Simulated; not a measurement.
Take the following structure.

```
Ti Si
1.0
     5.56905    0.00000    0.00000
    -2.36567    8.10928    0.00000
     0.00000    0.00000   27.29951
Ti Si
20 20
Cartesian
  0.8187 1.0593 7.6934
  3.6033 1.0593 7.6934
  1.0035 5.3987 8.8782
  3.7881 5.3987 8.8782
  3.8336 1.9624 10.1270
  1.0491 1.9624 10.1270
  -1.3764 6.4628 11.3919
  1.4081 6.4628 11.3919
  1.4418 2.8634 12.7236
  4.2263 2.8634 12.7236
  1.8144 7.3678 13.9865
  -0.9701 7.3678 13.9865
  -0.8942 3.8314 15.3423
  1.8903 3.8314 15.3423
  1.8335 0.2265 16.5171
  4.6180 0.2265 16.5171
  2.3170 4.7795 18.0172
  -0.4675 4.7795 18.0172
  4.9202 1.0706 19.0406
  2.1357 1.0706 19.0406
  -0.4339 3.2741 7.9916
  2.3506 3.2741 7.9916
  2.6666 7.7218 9.3976
  -0.1179 7.7218 9.3976
  2.6192 4.2041 10.8014
  -0.1653 4.2041 10.8014
  2.5724 0.5939 12.0229
  5.3570 0.5939 12.0229
  0.2196 5.1181 13.3266
  3.0041 5.1181 13.3266
  0.2204 1.5376 14.6051
  3.0049 1.5376 14.6051
  3.4701 6.0651 15.9903
  0.6856 6.0651 15.9903
  3.3604 2.4620 17.1898
  0.5758 2.4620 17.1898
  0.9660 6.9891 18.5583
  -1.8185 6.9891 18.5583
  0.7797 3.2030 19.6061
  3.5643 3.2030 19.6061
```

Question: Characterise the structure given above.

Answer: Composition: TiSi. The cell comprises 20 formula units: 20 Ti, 20 Si.

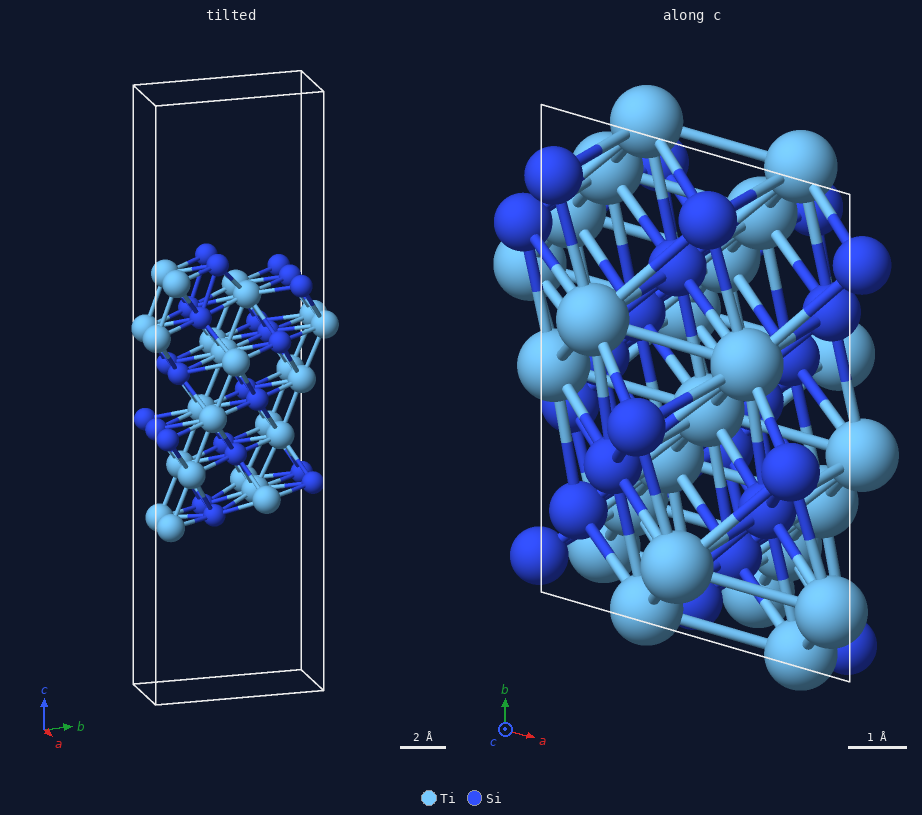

Drawn in the ball-and-stick manner and seen slightly off an axis and along the c axis. Lines trace the edges of the simulation cell.

The structure comes from a structure based on an entry of the Crystallography Open Database, from which, or from its relaxed cell, a slab was cut. The atoms were relaxed in a fixed cell with DFT PBE, scalar-relativistic, plane waves, PAW.

The PBE relaxation behind this (40 atoms in its input) needed 13 min on 4 threads of Intel Xeon 6975P-C (Granite Rapids), with a peak memory of 6.3 GiB. The command was `dft run input.yaml --threads 4 --pin off --max-ram 10240MiB --backend cpu --events-out ev --progress --plain --runs-dir out`. The host was shared, so the time is rough. The program was a development build.
